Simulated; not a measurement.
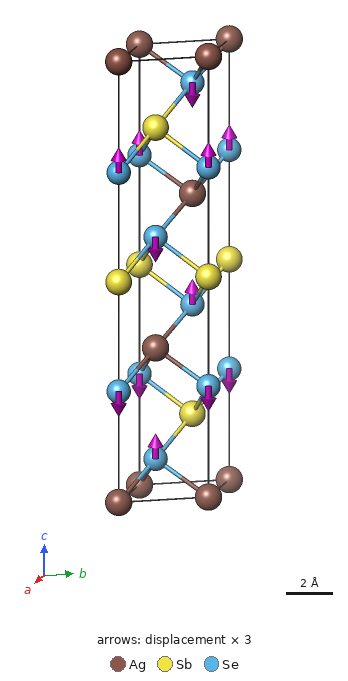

A symmetric starting cell of AgSbSe2. The purple arrows show how the atoms are displaced (without the part that the change of the cell carries along), magnified 3 times. Besides, the cell is strained by +7.3 % along c and +1.3 % across it (volume +10.0 %). The picture is a ball-and-stick view of the conventional cell (3 times the calculation's cell), seen slightly off an axis. Lengths and directions refer to the drawn axes.

The calculation used DFT PBEsol, scalar-relativistic, plane waves, PAW. Settings: plane-wave cutoff 420 eV; k-point mesh 12 × 12 × 12; occupations gaussian; smearing width 0.1 eV; no spin polarisation.

Q: Describe the displacements and the computed response.

A: The Se atoms are displaced by 0.38 Å relative to the cell. No relaxation follows. The starting cell wasn't computed here and needn't be at equilibrium, so the pressure needn't be due to the change alone. Among the bonded contacts that change: Ag–Se 2.858 → 3.184 Å, Sb–Se 2.897 → 2.782 Å. The space group stays R-3m (No. 166). The pressure is −1.2 GPa (not all of it need come from the change, since the unchanged cell can be under pressure at this level too). The principal stresses (compression positive) are −1.8 GPa along c and −1.0 GPa across it. The largest forces, 1.8 eV/Å, act on 2 Se atoms of the calculation's cell. The forces point straight back along the displacements (cosine −1.00).

Timing: the PBEsol single point behind this (4 atoms in its input) took 75 s on one thread (processor not recorded). Command: `dft run input.yaml --threads 1 --pin off --max-ram 1331MiB --backend cpu --events-out ev --progress --plain --runs-dir out`. The program was a development build.
